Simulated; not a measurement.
System: a (111) slab cut from TiSi (Cmmm), unrelaxed, ended by Si above and Ti below, 40 atoms in the cell; a = 5.57 Å, b = 8.45 Å, c = 27.30 Å, α = 90.00°, β = 90.00°, γ = 106.26°.

Level of theory: DFT PBE, scalar-relativistic, plane waves, PAW, no spin polarisation, 7×5×1 k mesh, 420 eV cutoff, Gaussian smearing of 0.1 eV.

What does the potential across the slab give for the work function?

The work function is 4.16 eV at the right face and 3.62 eV at the left. The vacuum level is 0.54 eV higher at the right than at the left, so the slab carries a dipole along its normal; the ramp in the vacuum, at or near the edge of the plot, is the dipole correction that keeps each side flat. The outermost atoms are 12.3 Å apart, which leaves 15.0 Å of vacuum in a cell 27.3 Å high.

The atoms aren't at rest in this cell (largest force 1.3 eV/Å), so the relaxed material can differ.

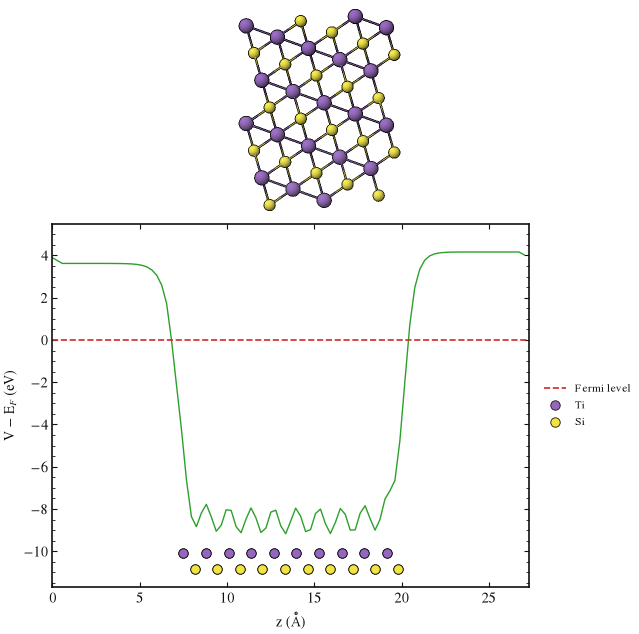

Plane-averaged electrostatic potential energy of an electron across the slab; circles at the bottom mark the heights of the atoms. The structure is drawn too.

Time and hardware: the PBE single point behind this (40 atoms in its input) took 78 s (wall time) on 4 threads of Intel Xeon 6975P-C (Granite Rapids), with a peak memory of 6.1 GiB. The host was shared with other jobs. The program was a development build.
